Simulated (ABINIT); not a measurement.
**Berry calculation, with input and output: BN**

- system: BN (Fmm2, 2 atoms in the cell)
- method: Kohn-Sham DFT of a periodic cell, PBEsol, unnamed-code PAW PBE default generated set, frozen core, no spin polarisation (ABINIT 10.8.3)

The structure derives from a Materials Project entry.

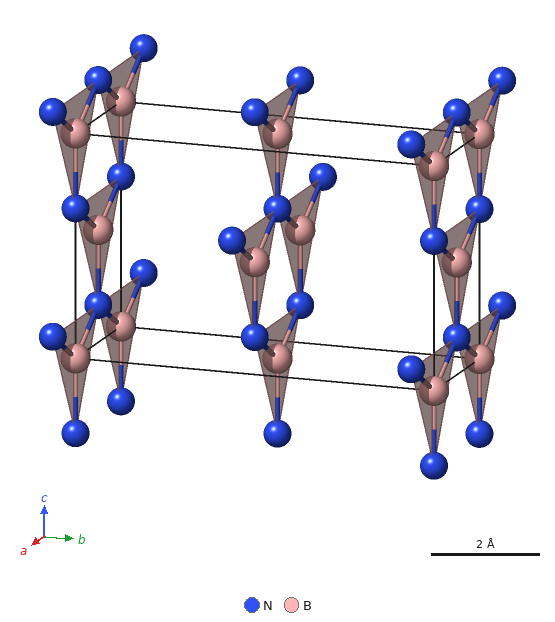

The structure as given in the input (polyhedral view of the cell 4 times as large as that of the calculation, set on its symmetry axes, seen slightly off an axis; polyhedra are completed across the faces of the cell).

Input
```
# Pseudopotentials
pp_dirpath "./"
pseudos "N.GGA_PBE-dft.xml, B.GGA_PBE-dft.xml"

# Structure
acell 3*1.0
rprim
     0.0000000000     6.7194304606     4.0983163396
     2.3677523412     0.0000000000     4.0983163396
     2.3677523412     6.7194304606     0.0000000000
ntypat 2
znucl 7 5
natom 2
typat 1 2
chkprim 0
chksymtnons 0
tolsym 1.0e-6
xred
   0.6666335400   0.6666335400   0.3333664600
   0.0000664500   0.0000664500   0.9999335500

# Plane-wave basis
ecut 12.6
pawecutdg 25.2
pawxcdev 0
pawovlp -1
ecutsm 0.5

# k points
kptopt 3
ngkpt 10 10 10
nshiftk 1
shiftk 0.0 0.0 0.0
istwfk *1

# Exchange and correlation
ixc -116133

# Bands and occupations
nband 4
occopt 1

# SCF cycle
nstep 80
diemac 6.0
tolvrs 1.0e-11

# Output
iomode 3
prteig 0
prtebands 0
prtwf 0
prtden 0

# Berry phase
berryopt -1
rfdir 1 1 1
```

Run on 1 thread of Arm Neoverse V1, 24 GiB of memory available, shared host.

Run as:
```bash
abinit run.abi > log 2>&1
```

What the program printed
```
.Version 10.8.3 of ABINIT
 Symmetries : space group Fm m 2 (# 42); Bravais oF (face-center ortho.)
================================================================================
 Values of the parameters that define the memory need of the present run
     intxc =       0    ionmov =       0      iscf =      17    lmnmax =      13
     lnmax =       5     mgfft =      27  mpssoang =       3    mqgrid =    3001
     natom =       2  nloc_mem =       2    nspden =       1   nspinor =       1
    nsppol =       1      nsym =       4    n1xccc =       1    ntypat =       2
    occopt =       1   xclevel =       2
       mpw =         288          nfft =       19683          nkpt =        1000
 PAW method is used; the additional fine FFT grid is defined by:
   mgfftf=        36    nfftf =     46656
================================================================================
================================================================================

--------------------------------------------------------------------------------
------------- Echo of variables that govern the present computation ------------
--------------------------------------------------------------------------------
 -outvars: echo values of preprocessed input variables --------
            acell      1.0000000000E+00  1.0000000000E+00  1.0000000000E+00 Bohr
              amu      1.40067400E+01  1.08110000E+01
         berryopt          -1
          chkprim           0
      chksymtnons           0
           diemac      6.00000000E+00
             ecut      1.26000000E+01 Hartree
           ecutsm      5.00000000E-01 Hartree
                       outvar_i_n : Printing only first  50 k-points.
              ixc     -116133
                       outvar_i_n : Printing only first  50 k-points.
           kptopt           3
         kptrlatt       10    0    0      0   10    0      0    0   10
          kptrlen      4.73312243E+01
            natom           2
            nband           4
            ngfft          27      27      27
          ngfftdg          36      36      36
             nkpt        1000
            nstep          80
             nsym           4
           ntypat           2
        pawecutdg      2.52000000E+01 Hartree
          pawovlp     -1.0000000000E+00
         pawxcdev           0
           prtden           0
        prtebands           0
           prteig           0
            prtwf           0
            rprim      0.0000000000E+00  6.7194304606E+00  4.0983163396E+00
                       2.3677523412E+00  0.0000000000E+00  4.0983163396E+00
                       2.3677523412E+00  6.7194304606E+00  0.0000000000E+00
          spgroup          42
           tolsym      1.00000000E-06
           tolvrs      1.00000000E-11
            typat      1  2
           useylm           1
                       outvars : Printing only first  50 k-points.
           xangst      1.2529605792E+00  3.5557694676E+00  2.8915037921E+00
                       1.2529605792E+00  3.5557694676E+00  2.8822496237E-04
            xcart      2.3677523412E+00  6.7194304606E+00  5.4641502590E+00
                       2.3677523412E+00  6.7194304606E+00  5.4466624153E-04
             xred      6.6663354000E-01  6.6663354000E-01  3.3336646000E-01
                       6.6450000000E-05  6.6450000000E-05  9.9993355000E-01
            znucl        7.00000    5.00000

================================================================================

 chkinp: Checking input parameters for consistency.

================================================================================
== DATASET  1 ==================================================================

--- !DatasetInfo
iteration_state: {dtset: 1, }
dimensions: {natom: 2, nkpt: 1000, mband: 4, nsppol: 1, nspinor: 1, nspden: 1, mpw: 288, }
cutoff_energies: {ecut:  12.6, pawecutdg:  25.2, }
electrons: {nelect:   8.00000000E+00, charge:   0.00000000E+00, occopt:   1.00000000E+00, tsmear:   1.00000000E-02, }
meta: {optdriver: 0, ionmov: 0, optcell: 0, iscf: 17, paral_kgb: 0, }
...

 Real(R)+Recip(G) space primitive vectors, cartesian coordinates (Bohr,Bohr^-1):
 R(1)=  0.0000000  6.7194305  4.0983163  G(1)= -0.2111707  0.0744111  0.1220013
 R(2)=  2.3677523  0.0000000  4.0983163  G(2)=  0.2111707 -0.0744111  0.1220013
 R(3)=  2.3677523  6.7194305  0.0000000  G(3)=  0.2111707  0.0744111 -0.1220013
 Unit cell volume ucvol=  1.3040799E+02 bohr^3
 Angles (23,13,12)=  8.04298048E+01  3.63698404E+01  6.32003548E+01 degrees

 Coarse grid specifications (used for wave-functions):

 getcut: wavevector=  0.0000  0.0000  0.0000  ngfft=  27  27  27
         ecut(hartree)=     12.600   => boxcut(ratio)=   2.07432

 Fine grid specifications (used for densities):

 getcut: wavevector=  0.0000  0.0000  0.0000  ngfft=  36  36  36
         ecut(hartree)=     25.200   => boxcut(ratio)=   2.02430

--- Pseudopotential description ------------------------------------------------
- pspini: atom type   1  psp file is ./N.GGA_PBE-dft.xml
 Pseudopotential format is: paw10
 basis_size (lnmax)=  5 (lmn_size= 13), orbitals=   0   0   1   1   2
 Spheres core radius: rc_sph= 1.93318983
 Shapefunction is NUMERIC type: directly read from atomic data file
 Radius for shape functions =  1.93318983
 Compensation charge density is not taken into account in XC energy/potential

- pspini: atom type   2  psp file is ./B.GGA_PBE-dft.xml
 Pseudopotential format is: paw10
 basis_size (lnmax)=  5 (lmn_size= 13), orbitals=   0   0   1   1   2
 Spheres core radius: rc_sph= 2.17696450
 Shapefunction is NUMERIC type: directly read from atomic data file
 Radius for shape functions =  2.17696450
 Compensation charge density is not taken into account in XC energy/potential

   4.98443819E+01                                ecore*ucvol(ha*bohr**3)
--------------------------------------------------------------------------------

  initberry: for direction 1, nkstr =  10, nstr =    100
  initberry: for direction 2, nkstr =  10, nstr =    100
  initberry: for direction 3, nkstr =  10, nstr =    100

================================================================================

--- !BeginCycle
iteration_state: {dtset: 1, }
solver: {iscf: 17, nstep: 80, nline: 4, wfoptalg: 10, }
tolerances: {tolvrs: 1.00E-11, }
...

     iter   Etot(hartree)      deltaE(h)  residm     nres2
 ETOT  1  -12.993276774958    -1.299E+01 1.228E-01 2.403E+01
 ETOT  2  -12.948053467644     4.522E-02 2.943E-05 7.088E+00
 ETOT  3  -12.938993370178     9.060E-03 7.442E-05 4.053E-01
 ETOT  4  -12.938168488123     8.249E-04 1.854E-05 2.010E-02
 ETOT  5  -12.938224099195    -5.561E-05 9.702E-08 9.970E-04
 ETOT  6  -12.938234873045    -1.077E-05 9.740E-08 3.420E-05
 ETOT  7  -12.938235071540    -1.985E-07 2.995E-10 1.060E-06
 ETOT  8  -12.938235082869    -1.133E-08 2.885E-11 5.294E-08
 ETOT  9  -12.938235082947    -7.788E-11 5.144E-12 2.234E-09
 ETOT 10  -12.938235082952    -5.123E-12 8.833E-14 9.448E-12

 At SCF step   10       nres2   =  9.45E-12 < tolvrs=  1.00E-11 =>converged.

 Computing the polarization (Berry phase) for reciprocal vector:
  0.10000  0.00000  0.00000 (in reduced coordinates)
 -0.02112  0.00744  0.01220 (in cartesian coordinates - atomic units)
 Number of strings:   100
 Number of k points in string:   10

 Summary of the results
 Electronic Berry phase     6.653904583E-01
            Ionic phase    -6.666329500E-01
            Total phase    -1.242491683E-03
    Remapping in [-1,1]    -1.242491683E-03

           Polarization    -3.736667654E-05 (a.u. of charge)/bohr^2
           Polarization    -2.137925666E-03 C/m^2

 Computing the polarization (Berry phase) for reciprocal vector:
  0.00000  0.10000  0.00000 (in reduced coordinates)
  0.02112 -0.00744  0.01220 (in cartesian coordinates - atomic units)
 Number of strings:   100
 Number of k points in string:   10

 Summary of the results
 Electronic Berry phase     6.653904582E-01
            Ionic phase    -6.666329500E-01
            Total phase    -1.242491813E-03
    Remapping in [-1,1]    -1.242491813E-03

           Polarization    -3.736668045E-05 (a.u. of charge)/bohr^2
           Polarization    -2.137925889E-03 C/m^2

 Computing the polarization (Berry phase) for reciprocal vector:
  0.00000  0.00000  0.10000 (in reduced coordinates)
  0.02112  0.00744 -0.01220 (in cartesian coordinates - atomic units)
 Number of strings:   100
 Number of k points in string:   10

 Summary of the results
 Electronic Berry phase    -6.653904566E-01
            Ionic phase     6.666329500E-01
            Total phase     1.242493401E-03
    Remapping in [-1,1]     1.242493401E-03

           Polarization     3.736672821E-05 (a.u. of charge)/bohr^2
           Polarization     2.137928622E-03 C/m^2

 Polarization in cartesian coordinates (a.u.):
 (the sum of the electronic and ionic Berry phase has been folded into [-1, 1])
     Electronic berry phase:        0.288377036E-10   0.885354743E-10   0.418222920E-01
     ...includes PAW on-site term:  0.000000000E+00   0.000000000E+00   0.202931426E-07
     Ionic:                         0.820740472E-19  -0.411542713E-16  -0.419003873E-01
     Total:                         0.288377030E-10   0.885354353E-10  -0.780952779E-04

 Polarization in cartesian coordinates (C/m^2):
 (the sum of the electronic and ionic Berry phase has been folded into [-1, 1])
     Electronic berry phase:        0.164994247E-08   0.506553647E-08   0.239285267E+01
     ...includes PAW on-site term:  0.000000000E+00   0.000000000E+00   0.116106741E-05
     Ionic:                         0.469584743E-17  -0.235463201E-14  -0.239732087E+01
     Total:                         0.164994244E-08   0.506553424E-08  -0.446820307E-02

 Cartesian components of stress tensor (hartree/bohr^3)
  sigma(1 1)=  1.02227149E-07  sigma(3 2)=  0.00000000E+00
  sigma(2 2)=  3.37916627E-09  sigma(3 1)=  0.00000000E+00
  sigma(3 3)=  1.67296071E-07  sigma(2 1)=  0.00000000E+00

--- !ResultsGS
iteration_state: {dtset: 1, }
comment   : Summary of ground state results
lattice_vectors:
- [  0.0000000,   6.7194305,   4.0983163, ]
- [  2.3677523,   0.0000000,   4.0983163, ]
- [  2.3677523,   6.7194305,   0.0000000, ]
lattice_lengths: [   7.87064,    4.73312,    7.12439, ]
lattice_angles: [ 80.430,  36.370,  63.200, ] # degrees, (23, 13, 12)
lattice_volume:   1.3040799E+02
convergence: {deltae: -5.123E-12, res2:  9.448E-12, residm:  8.833E-14, diffor: null, }
etotal    :  -1.29382351E+01
entropy   :   0.00000000E+00
fermie    :   9.87113513E-02
cartesian_stress_tensor: # hartree/bohr^3
- [  1.02227149E-07,   0.00000000E+00,   0.00000000E+00, ]
- [  0.00000000E+00,   3.37916627E-09,   0.00000000E+00, ]
- [  0.00000000E+00,   0.00000000E+00,   1.67296071E-07, ]
pressure_GPa:  -2.6764E-03
xred      :
- [  6.6663E-01,   6.6663E-01,   3.3337E-01,  N]
- [  6.6450E-05,   6.6450E-05,   9.9993E-01,  B]
cartesian_forces: # hartree/bohr
- [  4.92984171E-23,  -3.24666792E-24,  -5.89312713E-07, ]
- [ -4.92984171E-23,   3.24666792E-24,   5.89312713E-07, ]
force_length_stats: {min:   5.89312713E-07, max:   5.89312713E-07, mean:   5.89312713E-07, }
...

 Integrated electronic density in atomic spheres:
 ------------------------------------------------
 Atom  Sphere_radius  Integrated_density
    1        1.93319          5.51539363
    2        2.17696          4.47270855

================================================================================

 ----iterations are completed or convergence reached----

 Mean square residual over all n,k,spin=   93.615E-16; max=  88.326E-15
 reduced coordinates (array xred) for    2 atoms
       0.666633540000      0.666633540000      0.333366460000
       0.000066450000      0.000066450000      0.999933550000
 rms dE/dt=  3.0505E-06; max dE/dt=  0.0000E+00; dE/dt below (all hartree)
    1      -0.000000435226     -0.000000435226      0.000000000000
    2      -0.000005265606     -0.000005265606      0.000000000000

 cartesian coordinates (angstrom) at end:
    1      1.25296057917524     3.55576946758469     2.89150379205872
    2      1.25296057917524     3.55576946758469     0.00028822496237

 cartesian forces (hartree/bohr) at end:
    1      0.00000000000000    -0.00000000000000    -0.00000058931271
    2     -0.00000000000000     0.00000000000000     0.00000058931271
 frms,max,avg= 3.4023985E-07 5.8931271E-07   0.000E+00  0.000E+00  6.955E-07 h/b

 cartesian forces (eV/Angstrom) at end:
    1      0.00000000000000    -0.00000000000000    -0.00003030367811
    2     -0.00000000000000     0.00000000000000     0.00003030367811
 frms,max,avg= 1.7495837E-05 3.0303678E-05   0.000E+00  0.000E+00  3.576E-05 e/A
 length scales=  1.000000000000  1.000000000000  1.000000000000 bohr
              =  0.529177210544  0.529177210544  0.529177210544 angstroms
 Fermi (or HOMO) energy (hartree) =   0.09871   Average Vxc (hartree)=  -0.35942
 Eigenvalues (hartree) for nkpt=1000  k points:
 kpt#   1, nband=  4, wtk=  0.00100, kpt=  0.0000  0.0000  0.0000 (reduced coord)
  -0.55286   -0.06640    0.04964    0.04968
 prteigrs : prtvol=0 or 1, do not print more k-points.

--- !EnergyTerms
iteration_state     : {dtset: 1, }
comment             : Components of total free energy in Hartree
kinetic             :  6.73449410546349E+00
hartree             :  4.62885491537546E+00
xc                  : -3.35701853533977E+00
Ewald energy        : -8.41566699621754E+00
psp_core            :  3.82218763657930E-01
local_psp           : -1.43709955443254E+01
PAW spherical_terms :  1.45987858312303E+00
total_energy        : -1.29382347082628E+01
total_energy_eV     : -3.52067301987697E+02
...

--- !EnergyTermsDC
iteration_state     : {dtset: 1, }
comment             : '"Double-counting" decomposition of free energy'
band_energy         : -1.30941949027966E+00
Ewald energy        : -8.41566699621754E+00
psp_core            :  3.82218763657930E-01
xc_dc               : -3.80255577483905E+00
PAW spherical_terms :  2.07188414726240E-01
total_energy_dc     : -1.29382350829521E+01
total_energy_dc_eV  : -3.52067312183511E+02
...

--- !EnergyTermsWithPAWCore
iteration_state     : {dtset: 1, }
comment             : 'Components of total free energy, including PAW core contributions'
Total energy        : -7.93464149205018E+01
Total energy DC     : -7.93464152951910E+01
Total energy (eV)   : -2.15912594363564E+03
Total energy DC (eV): -2.15912595383146E+03
...

 Cartesian components of stress tensor (hartree/bohr^3)
  sigma(1 1)=  1.02227149E-07  sigma(3 2)=  0.00000000E+00
  sigma(2 2)=  3.37916627E-09  sigma(3 1)=  0.00000000E+00
  sigma(3 3)=  1.67296071E-07  sigma(2 1)=  0.00000000E+00

-Cartesian components of stress tensor (GPa)         [Pressure= -2.6764E-03 GPa]
- sigma(1 1)=  3.00762655E-03  sigma(3 2)=  0.00000000E+00
- sigma(2 2)=  9.94185040E-05  sigma(3 1)=  0.00000000E+00
- sigma(3 3)=  4.92202035E-03  sigma(2 1)=  0.00000000E+00

== END DATASET(S) ==============================================================
================================================================================

 -outvars: echo values of variables after computation  --------
            acell      1.0000000000E+00  1.0000000000E+00  1.0000000000E+00 Bohr
           etotal     -1.2938235083E+01
            fcart      4.9298417115E-23 -3.2466679243E-24 -5.8931271293E-07
                      -4.9298417115E-23  3.2466679243E-24  5.8931271293E-07
            rprim      0.0000000000E+00  6.7194304606E+00  4.0983163396E+00
                       2.3677523412E+00  0.0000000000E+00  4.0983163396E+00
                       2.3677523412E+00  6.7194304606E+00  0.0000000000E+00
           strten      1.0222714858E-07  3.3791662675E-09  1.6729607147E-07
                       0.0000000000E+00  0.0000000000E+00  0.0000000000E+00
           xangst      1.2529605792E+00  3.5557694676E+00  2.8915037921E+00
                       1.2529605792E+00  3.5557694676E+00  2.8822496237E-04
             xred      6.6663354000E-01  6.6663354000E-01  3.3336646000E-01
                       6.6450000000E-05  6.6450000000E-05  9.9993355000E-01
 Calculation completed.
```

Summary

```json
{"quantity": "outcome", "value": "converged"}
{"quantity": "space group (tolerance 0.01 Å)", "value": "Fmm2 (42)"}
{"quantity": "electrons treated", "value": "8"}
{"quantity": "free energy", "value": "−352.0673 eV"}
{"quantity": "Fermi energy of the self-consistent step", "value": "2.686 eV"}
{"quantity": "pressure", "value": "0.00 GPa"}
{"quantity": "largest force (length of the vector)", "value": "under 0.001 eV/Å"}
{"quantity": "wall time", "value": "89 s"}
{"quantity": "peak memory", "value": "0.29 GiB"}
```

Notes

Settings chosen away from the usual ones: ecut_ha set to 12.6 (from 14). Points of doubt noted for this run: cutoff too low for stress; PAW spheres overlap.
